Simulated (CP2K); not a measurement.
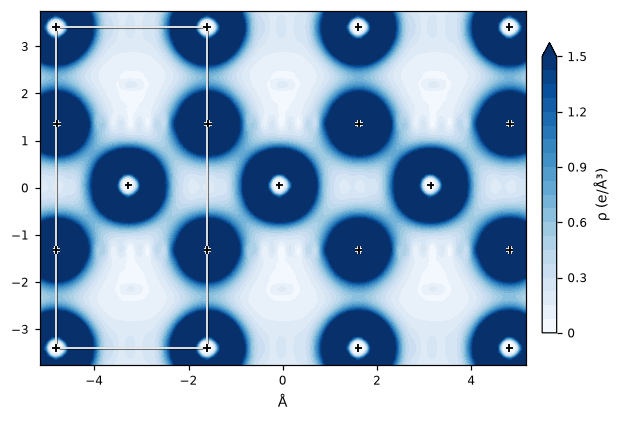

The valence electron density on a plane through atoms (crosses mark nuclei in the plane).

These are results of Kohn-Sham DFT of a periodic cell, PBE, GTH-PBE with UZH-TZVP basis in CP2K 2026.2, not measurements.

Candidates:
A. WO₃, a = 7.30 Å, b = 7.30 Å, c = 3.90 Å, α = 90.00°, β = 90.00°, γ = 120.00°. Space group P6/mmm.
B. HfO₂, a = 3.21 Å, b = 4.81 Å, c = 4.81 Å, α = 90.00°, β = 90.00°, γ = 90.00°. Space group P1; a structure from a database of computed crystals, not necessarily the ambient phase; changed on purpose from its base cell (atoms moved at random by about 0.05 A); not relaxed (largest force 1.2 eV/Å); computed pressure about 3 GPa in this cell.
C. MgO₂, a = 4.83 Å, b = 4.83 Å, c = 4.83 Å, α = 90.00°, β = 90.00°, γ = 90.00°. Space group Pa-3; a cell that goes back to a database of computed crystals (as listed there, or changed since), not necessarily the ambient phase; computed pressure about 9 GPa in this cell.

**Which candidate gave the map?**

Candidate B: HfO₂ on the (011) plane of the conventional cell, which holds Hf and O. Hf–O (2.01 Å): ρ at the midpoint is about 0.78 e/Å³. Hf–Hf (3.21 Å): the density is about 0.26 e/Å³ at the midpoint.

Cost: 3 timed runs behind this (PBE single point; inputs of 6 to 12 atoms) took 14 to 49 s of wall time each, on 3 to 8 MPI ranks of Intel Xeon 6975P-C (Granite Rapids). Launch command of the longest: `OMP_NUM_THREADS=1 mpirun -n 3 cp2k.psmp -i hfo2_scf.inp -o hfo2_scf.out`. The hosts were shared with other jobs.
